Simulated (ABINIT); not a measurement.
**YS: geometry relaxation (part 3 of 3)**

The same run, continued: YS (Fm-3m, 2 atoms in the cell); Kohn-Sham DFT of a periodic cell, LDA, PseudoDojo NC SR LDA v0.4.1 standard, no spin polarisation (ABINIT 10.8.3); cutoff 979.61 eV, 6×6×6 k-mesh, fermi-dirac of 0.05 eV. The structure derives from an entry of the Crystallography Open Database.

Geometry of the input (Å; fractional positions):
```
0.0000  2.7437  2.7437
2.7437  0.0000  2.7437
2.7437  2.7437  0.0000
Y  0.5000  0.5000  0.5000
S  0.0000  0.0000  0.0000
```

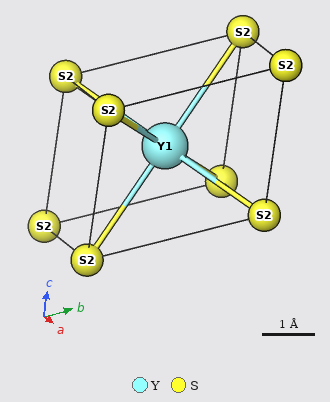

Fig. 1: The geometry at step 4 of the log (ball-and-stick view of the cell of the calculation, seen slightly off an axis; atoms are numbered from 1 in the order of the input).

Trajectory as extended XYZ, continued:
```
2
Lattice="0.0000 2.7084 2.7084 2.7084 0.0000 2.7084 2.7084 2.7084 0.0000" Properties=species:S:1:pos:R:3:forces:R:3 step=3 energy=-1417.17308
Y     2.7084    2.7084    2.7084    0.0000   0.0000   0.0000
S     0.0000    0.0000    0.0000    0.0000   0.0000   0.0000
2
Lattice="0.0000 2.7083 2.7083 2.7083 0.0000 2.7083 2.7083 2.7083 0.0000" Properties=species:S:1:pos:R:3:forces:R:3 step=4 energy=-1417.17308
Y     2.7083    2.7083    2.7083    0.0000   0.0000   0.0000
S     0.0000    0.0000    0.0000    0.0000   0.0000   0.0000
```

Key numbers:

- outcome: converged
- space group (tolerance 0.01 Å): Fm-3m (225)
- electrons treated: 17
- free energy: −1417.1731 eV
- Fermi energy: 10.184 eV
- gap on the k-point mesh: none (metallic)
- pressure: 0.00 GPa
- final volume: 39.73 Å³
- largest force (length of the vector) at the end: under 0.001 eV/Å
- final cell: a = 3.830 Å, b = 3.830 Å, c = 3.830 Å, α = 60.00°, β = 60.00°, γ = 60.00°
- hardware: 1 thread of Arm Neoverse V2, 24 GiB of memory available, shared host
- wall time: 95 s
- peak memory: 0.09 GiB

The cell holds an odd number of electrons but the run has no spin polarisation.
